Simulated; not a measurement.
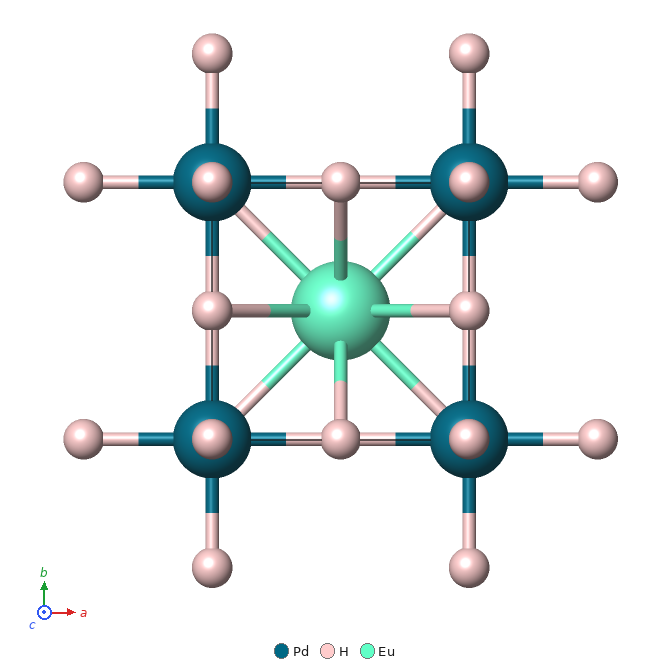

We look at a ball-and-stick model of the crystal along the c axis. The frame is the conventional unit cell; atoms at its boundary are shown with their periodic copies. A few atoms beyond the faces are included.

Edges and angles: a = 3.800 Å, b = 3.800 Å, c = 3.800 Å, α = 90.00°, β = 90.00°, γ = 90.00°.

The composition is EuH3Pd.

What is the coordination of Eu?

Twelve H in a cuboctahedral arrangement at about 2.7 Å.

What is Pd bonded to?

Six H in an octahedral arrangement at about 1.9 Å.

What is the topology of the bonding, in broad terms?

The bonds build a three-dimensional framework.

Source of the structure: a structure as deposited in the Crystallography Open Database. Earlier steps of the study may have refined or changed the cell and positions. An electronic-structure calculation with the program was run on it.

Time and hardware: the run behind this (5 atoms in its input) took 3.2 s of wall time on 2 threads (processor not recorded). The program was a development build.
